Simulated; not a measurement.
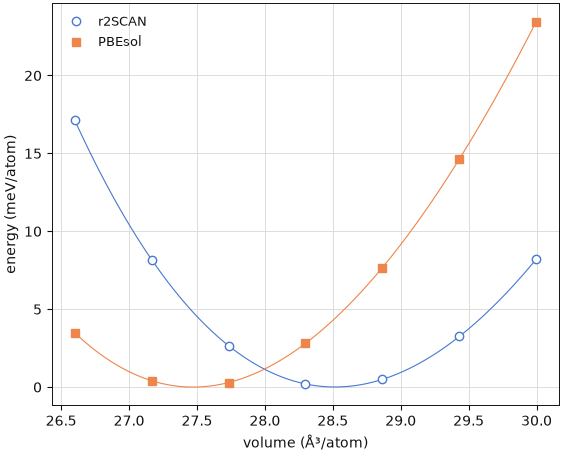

Figure. Energy against volume, with one curve for each functional, for SrCl₂ (space group Fm-3m).

Settings that differ: r2SCAN: density cutoff 2000 eV, wave cutoff 500 eV; PBEsol: density cutoff 1680 eV, wave cutoff 420 eV.

The fitted equilibrium volumes, smallest first, are PBEsol 27.471, r2SCAN 28.516 Å³/atom. The fitted bulk moduli, smallest first, are r2SCAN 37.5, PBEsol 38.1 GPa.

How it was computed, with an electronic-structure code: plane-wave DFT, no spin polarisation; energies at scaled volumes of the given cell, shape and fractions fixed, counted from the fit's minimum, third-order Birch-Murnaghan fit. All runs: no spin polarisation.

- k mesh: 7×7×7
- occupations: Fermi–Dirac
- smearing width: 0.05 eV
- potentials: built-in PAW

Cost: 16 timed runs behind this (inputs of 3 atoms) took 0.97 to 18 s of wall time each (median 2.3 s), on 2 threads of Arm Neoverse V2. The hosts were shared, so the times are rough. The program was a development build.
